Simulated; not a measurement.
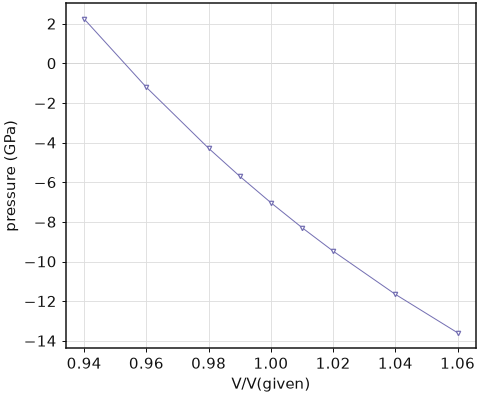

Plotted: pressure against V/V(given).

Method: periodic Kohn-Sham DFT of a crystal at fixed atoms, scaled to the stated factor times the given cell; pressure positive in compression. Level: LDA.

For which of these solids was it computed?
A. NbN, P6_3/mmc (No. 194), 10.6 Å³/atom
B. Te, P3_121 (No. 152), 34.0 Å³/atom
C. ZnO, P6_3mc (No. 186), 11.9 Å³/atom

Answer. C, ZnO: pressure from −13.6 GPa to 2.2 GPa. The others give: Te, pressure from −2.850 GPa to 3.267 GPa; NbN, pressure from −25.7 GPa to 4.7 GPa.

For NbN, limits of the calculation: PAW files made with PBE; field gradient without spin-orbit coupling on heavy atoms; no gap: field gradients move with the k mesh; the atomic fractions, and in a volume scan the shape, are frozen while scaling, which makes layered, chain and framework solids too stiff.

For Te, limits of the calculation: field gradient without spin-orbit coupling on heavy atoms; no spin-orbit coupling on heavy atoms; small gap, it may come from the mesh; the atomic fractions, and in a volume scan the shape, are frozen while scaling, which makes layered, chain and framework solids too stiff.

For ZnO, limits of the calculation: the atomic fractions, and in a volume scan the shape, are frozen while scaling, which makes layered, chain and framework solids too stiff.

Timing: 21 timed runs behind this (inputs of 3 to 4 atoms) needed 5.6 to 61 s of wall time each (median 11 s), on one thread of Arm Neoverse V2 or Intel Xeon Platinum 8259CL (Skylake/Cascade Lake). Launch command of the longest: `dft run input.yaml --threads 1 --pin off --max-ram 6144MiB --backend cpu --events-out ev --progress --plain --runs-dir out`. The hosts were shared, and the program was a development build.
